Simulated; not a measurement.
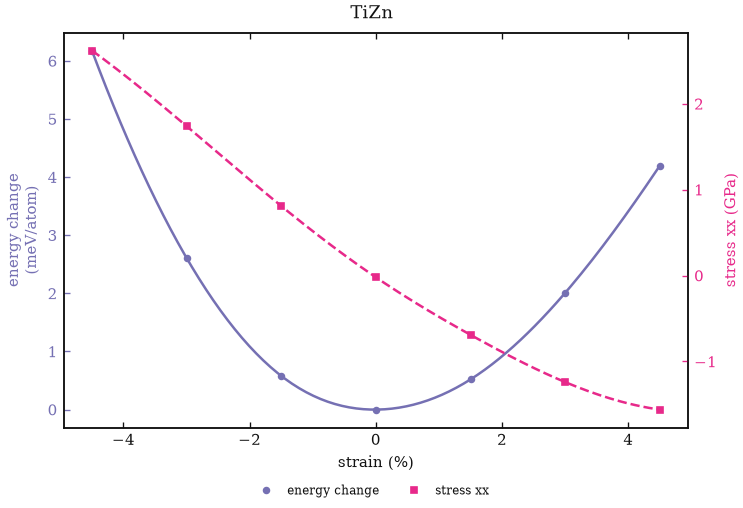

The figure shows the energy change and stress xx against strain for TiZn, space group Pm-3m (No. 221).

Cell as given: a = 3.145 Å, b = 3.145 Å, c = 3.145 Å, α = 90.00°, β = 90.00°, γ = 90.00°; 2 atoms.

Method: energy, stress and cell of a relaxed crystal along a series of strains, atoms and what the cell freedom names relaxed within the symmetry; stress is positive in compression; plane waves with PAW datasets, Γ-centred k mesh; energies extrapolated to zero smearing. Level: PBE, no spin polarisation.

```tsv
setting	value
wave cutoff	420 eV
k mesh	14×14×14
occupations	Gaussian
smearing width	0.1 eV
strain kind	uniaxial along a
cell freedom	lengths b and c free, angles held
```

Tabulate the plotted points.

| strain (%) | energy change (meV/atom) | stress xx (GPa) |
| --- | --- | --- |
| −4.5 | 6.18 | 2.62 |
| −3.0 | 2.61 | 1.74 |
| −1.5 | 0.58 | 0.81 |
| 0.0 | 0.00 | −0.02 |
| 1.5 | 0.52 | −0.69 |
| 3.0 | 2.01 | −1.24 |
| 4.5 | 4.20 | −1.56 |

Wall-clock times with 2 atoms in the input: PBE single point, 3.5 s; PBE cell relaxation (6 runs), 38 to 43 s each. They ran on one thread (processor not recorded). This isn't a like-for-like benchmark. The program was a development build.
